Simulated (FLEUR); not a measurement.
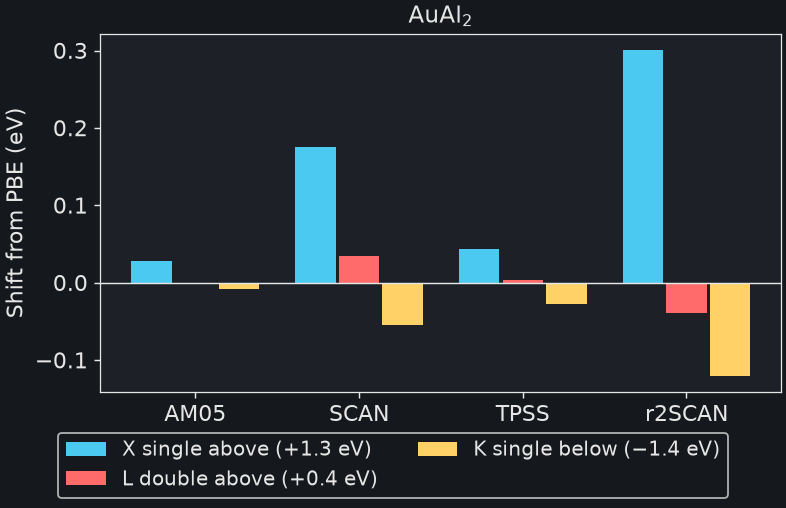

Levels near the Fermi level of fluorite-type AuAl$_{2}$, space group Fm-3m (No. 225), 3 atoms in the primitive cell (cubic a = 6.000 Å), a metal, by five methods on one cell, as shifts from PBE. Each level is counted from the Fermi level of its run and named by k point, degeneracy (spin aside) and side; the legend gives its PBE energy.

Q: Which method departs most from PBE, and how?

A: r2SCAN: it moves X single above by +0.30 eV, L double above by −0.04 eV and K single below by −0.12 eV.

| method | X single above (eV) | L double above (eV) | K single below (eV) |
| --- | --- | --- | --- |
| AM05 | 1.30 | 0.35 | −1.38 |
| PBE | 1.27 | 0.35 | −1.37 |
| SCAN | 1.45 | 0.39 | −1.43 |
| TPSS | 1.32 | 0.36 | −1.40 |
| r2SCAN | 1.57 | 0.31 | −1.49 |

Settings. AM05: all-electron, 8×8×8 k mesh, Fermi-Dirac smearing of 0.05 eV (FLEUR MaX-R8.1 (later development tree)). PBE: all-electron, 8×8×8 k mesh, Fermi-Dirac smearing of 0.05 eV (FLEUR). SCAN: all-electron, 8×8×8 k mesh, Fermi-Dirac smearing of 0.05 eV (FLEUR MaX-R8.1 (later development tree)). TPSS: all-electron, 8×8×8 k mesh, Fermi-Dirac smearing of 0.05 eV (FLEUR MaX-R8.1 (later development tree)). r2SCAN: all-electron, 8×8×8 k mesh, Fermi-Dirac smearing of 0.05 eV (FLEUR). No run carries moments or holds spin-orbit coupling.

Spin-orbit coupling is left out, which matters for Au. SCAN, TPSS and r2SCAN: the meta-GGA is that of a development version, with a GGA for the radial functions and cores and without core tails. The Fermi levels are those of this mesh and smearing.

Wall times with 3 atoms in the input: PBE band structure, 97 s; TPSS band structure, 1.7 min; r2SCAN band structure, 1.8 min; AM05 band structure, 1.9 min; SCAN band structure, 2 min. They ran on one thread of Arm Neoverse V2. Launch command: `inpgen -f crystal.txt -profile fastHighL; fleur_MPI; fleur_MPI (bands)`. Each time covers all that its run computed. The hosts were shared with other jobs, which can slow a run.
